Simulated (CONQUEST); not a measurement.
## Converge calculation of HfO2

The run: converge calculation of HfO2 (P1, 6 atoms in the cell). Method and program: Kohn-Sham DFT of a periodic cell, PBE, PseudoDojo NC PBE, no spin polarisation (CONQUEST 1.3).

The structure derives from a Materials Project entry. It belongs to a series of runs on one base structure; here: basis = DZ.

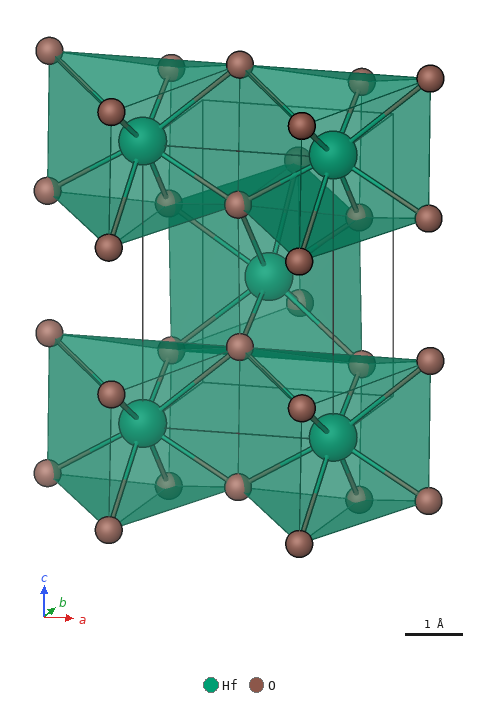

Figure 1. The structure (polyhedral view of the cell of the calculation, seen slightly off an axis; polyhedra are completed across the faces of the cell).

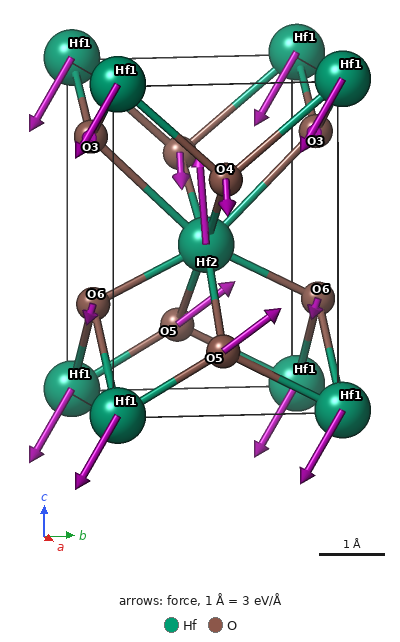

Figure 2. Forces on the atoms as pink arrows (ball-and-stick view of the cell of the calculation, seen slightly off an axis; atoms are numbered from 1 in the order of the input). The largest act on Hf2 (4.38 eV/Å); Hf1 (4.01 eV/Å); O5 (3.40 eV/Å); O4 (1.95 eV/Å). The geometry is not a stationary point of this energy.

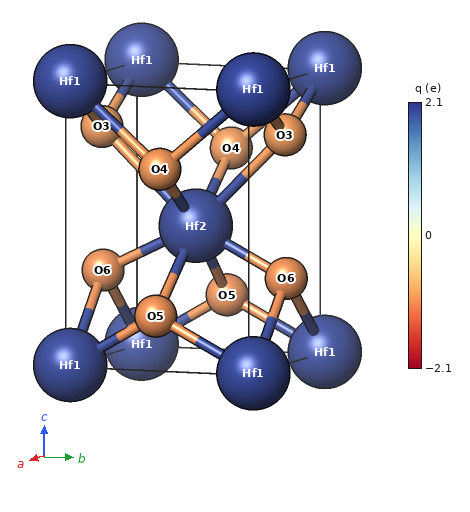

Figure 3. Mulliken charges, as the colour of each atom (ball-and-stick view of the cell of the calculation, seen slightly off an axis; atoms are numbered from 1 in the order of the input). By element: Hf +1.96 and O −1.01 to −0.95 e.

The input that produced these results follows, with the program's output.

**The input**
```
IO.Title HfO2
IO.Coordinates coords.dat
IO.FractionalAtomicCoords T
IO.Iprint 2
IO.Iprint_init 1
General.NumberOfSpecies 2
General.PseudopotentialType hamann
AtomMove.TypeOfRun static
AtomMove.FullStress T
Grid.GridCutoff 150
DM.SolutionMethod diagon
Diag.MPMesh T
Diag.GammaCentred T
Diag.MPMeshX 6
Diag.MPMeshY 6
Diag.MPMeshZ 4
Diag.kT 0.00183747
minE.SCTolerance 1e-6
SC.MaxIters 100
IO.AtomChargeOutput T
%block ChemicalSpeciesLabel
1 178.490 Hf
2 16.000 O
%endblock
```

Launched with:
```bash
OMP_NUM_THREADS=1 Conquest
```

**The program's output**
```
Simulation cell dimensions:     6.7237 a0 x     6.7237 a0 x     9.7734 a0

      Atomic coordinates (a0)
         Atom         X         Y         Z  Species
            1    6.6792    0.1521    0.0675        1
            2    3.3648    3.4701    4.6424        1
            3    3.3617    0.0247    7.9115        2
            4    6.5739    3.4021    6.9336        2
            5    6.6991    3.2994    1.8854        2
            6    3.4078    0.0837    2.9738        2

         Monkhorst-Pack mesh:   6 x   6 x   4 gamma-centred
        This calculation includes non-local pseudopotentials,
         with a maximum core radius of      8.28664387

    Job title: HfO2
    Job to be run: static calculation

    Ground state search:
      Support functions represented with PAO basis
      1:1 PAO to SF mapping
      Non-spin-polarised electrons
      Solving for the K matrix using diagonalisation
      Using Fermi-Dirac smearing

    Integration grid size:     40 x   40 x   60

    Integration grid spacing:  0.168 a0 x 0.168 a0 x 0.163 a0

    Number of species:  2
    --------------------------------------------------------
    |   #  mass (au)  Charge (e)  SF Rad (a0)  NSF  Label  |
    --------------------------------------------------------
    |   1    178.490      12.000        8.573   16  Hf     |
    |   2     16.000       6.000        5.211    8  O      |
    --------------------------------------------------------
          SCF tolerance:                 0.00000100
          SCF iterations:               100

    The functional used will be GGA PBE96

           radial cut-off to be used is taken to be max PAO cut-off radius for this species:    8.286644

           greatest ang. mom. for making density from PAOs:  2

           radial cut-off to be used is taken to be max PAO cut-off radius for this species:    4.914330

           greatest ang. mom. for making density from PAOs:  1
    Minimum blocs/proc is     1500. Maximum blocs/proc is     1500
    set_atom_dens: In set_atomic_density, electrons :      48.000000000000
 matrix_size & matrix_size_padH =           64          64

    Screened ion int: energy:    -126.508256824411 Ha

    new_SC_potl: Starting.  Tolerance:  0.10000E-05

    PulayMixSC: Starting Pulay mixing, A_up =  0.500 A_dn =  0.500
    PulayMixSC: Spin non-polarised calculation.
          Harris-Foulkes Energy            :      -179.576267289577174 Ha
          (TS=0 as O(N) or entropic contribution is negligible)
          DFT Total Energy                 :      -178.826911524665320 Ha
          Total number of electrons        :        47.999999999999282
    PulayMixSC: Pulay iteration     1 residual:              0.87147E-02
          Harris-Foulkes Energy            :      -179.365137430518018 Ha
          (TS=0 as O(N) or entropic contribution is negligible)
          DFT Total Energy                 :      -179.150058294348241 Ha
          Total number of electrons        :        48.000007823276789
    PulayMixSC: Pulay iteration     2 residual:              0.57651E-02
          Harris-Foulkes Energy            :      -179.305335732342456 Ha
          (TS=0 as O(N) or entropic contribution is negligible)
          DFT Total Energy                 :      -179.300043341619414 Ha
          Total number of electrons        :        48.000011904694240
    PulayMixSC: Pulay iteration     3 residual:              0.11531E-02
          Harris-Foulkes Energy            :      -179.305245168621042 Ha
          (TS=0 as O(N) or entropic contribution is negligible)
          DFT Total Energy                 :      -179.298761626901126 Ha
          Total number of electrons        :        48.000015480173495
    PulayMixSC: Pulay iteration     4 residual:              0.99005E-03
          Harris-Foulkes Energy            :      -179.304080280355720 Ha
          (TS=0 as O(N) or entropic contribution is negligible)
          DFT Total Energy                 :      -179.302879645655707 Ha
          Total number of electrons        :        48.000019533896051
    PulayMixSC: Pulay iteration     5 residual:              0.29382E-03
          Harris-Foulkes Energy            :      -179.303714318357265 Ha
          (TS=0 as O(N) or entropic contribution is negligible)
          DFT Total Energy                 :      -179.303647912162404 Ha
          Total number of electrons        :        48.000019023509580
    PulayMixSC: Pulay iteration     6 residual:              0.65649E-04
          Harris-Foulkes Energy            :      -179.303687842140164 Ha
          (TS=0 as O(N) or entropic contribution is negligible)
          DFT Total Energy                 :      -179.303685483349454 Ha
          Total number of electrons        :        48.000018845098019
    PulayMixSC: Pulay iteration     7 residual:              0.16810E-04
          Harris-Foulkes Energy            :      -179.303687302335533 Ha
          (TS=0 as O(N) or entropic contribution is negligible)
          DFT Total Energy                 :      -179.303686708494752 Ha
          Total number of electrons        :        48.000018842201420
    PulayMixSC: Pulay iteration     8 residual:              0.90541E-05
          Harris-Foulkes Energy            :      -179.303687135851504 Ha
          (TS=0 as O(N) or entropic contribution is negligible)
          DFT Total Energy                 :      -179.303687088510628 Ha
          Total number of electrons        :        48.000018840601683
    PulayMixSC: Pulay iteration     9 residual:              0.21428E-05
          Harris-Foulkes Energy            :      -179.303687123705089 Ha
          (TS=0 as O(N) or entropic contribution is negligible)
          DFT Total Energy                 :      -179.303687120265408 Ha
          Total number of electrons        :        48.000018839258274
    PulayMixSC: Pulay iteration    10 residual:              0.10638E-05
          Harris-Foulkes Energy            :      -179.303687123904012 Ha
          (TS=0 as O(N) or entropic contribution is negligible)
          DFT Total Energy                 :      -179.303687123845179 Ha
          Total number of electrons        :        48.000018838652764
    PulayMixSC: Pulay iteration    11 residual:              0.40786E-06
    PulayMixSC: Reached SCF tolerance of  0.40786E-06 after     11 iterations
      | Number of electrons      =        48.000019
      |* band energy as 2Tr[K.H] =       -43.310856621716518 Ha
      |  screened ion-ion energy =      -126.508256824410665 Ha
      |  Ha correction           =        -1.274388328785935 Ha
      |  XC correction           =        -8.210192117064571 Ha
      |* Harris-Foulkes energy   =      -179.303687123904012 Ha
      |* DFT total energy        =      -179.303687123845179 Ha
      |  estimated accuracy      =        -0.000000000058833 Ha

    force: Forces on atoms (Ha/a0)
    force:  Atom   X              Y              Z
    force:     1   0.0041698687  -0.0403766725  -0.0665673593
    force:     2  -0.0067568081  -0.0052932754   0.0846772425
    force:     3  -0.0166732366  -0.0001018126  -0.0050171881
    force:     4   0.0203804447  -0.0022591556  -0.0318246480
    force:     5   0.0028855803   0.0533907845   0.0388365872
    force:     6  -0.0038306468  -0.0055964975  -0.0202393742

    force: Maximum force :        0.08467724(Ha/a0) on atom         2 in z direction
    force: Force Residual:        0.05756453 Ha/a0
    force: Total stress:         -3.96852015    -0.23601454    -1.08117236 GPa
                            -0.23601454   -25.84771812    -4.03599534
                            -1.08117235    -4.03599534    -9.81097645
    force: Average pressure:     13.20907157 GPa

    force: Finished force
    get_E_and_F: Change in energy during last step of electronic optimisation: -0.19892E-09

    BIBLIOGRAPHY: Please consider citing the following references in the conquest.bib file

    CONQUEST:         Bowler2002pt, Miyazaki2004, Nakata2020
    Basis:            Bowler2019
    DM:               Bowler:2006xr
    Pseudopotentials: Hamann2013, Bowler2019
    XC functional:    Perdew1996
```

**File coords.dat**
```
    6.7236820798     0.0000000000     0.0000000000
    0.0000000000     6.7236820798     0.0000000000
    0.0000000000     0.0000000000     9.7734012415
6
  0.9933790000   0.0226280000   0.0069090000 1 T T T
  0.5004440000   0.5161010000   0.4750070000 1 T T T
  0.4999810000   0.0036690000   0.8094900000 2 T T T
  0.9777230000   0.5059860000   0.7094370000 2 T T T
  0.9963470000   0.4907060000   0.1929100000 2 T T T
  0.5068340000   0.0124450000   0.3042720000 2 T T T
```

**Results in brief**

| quantity | value |
| --- | --- |
| outcome | converged |
| space group (tolerance 0.01 Å) | P1 (1) |
| electrons treated | 48 |
| free energy | −4879.1019 eV |
| Fermi energy of the self-consistent step | −4.543 eV |
| gap on the k-point mesh | 3.79 eV |
| pressure | 13.21 GPa |
| largest force (length of the vector) | 4.377 eV/Å |
| hardware | 1 thread of AMD EPYC (Zen 3), 24 GiB of memory available, shared host |
| wall time | 1.8 min |
| peak memory | 0.88 GiB |

**Notes**

Points of doubt noted for this run: small atomic basis. Spin–orbit coupling is left out, which matters for Hf.
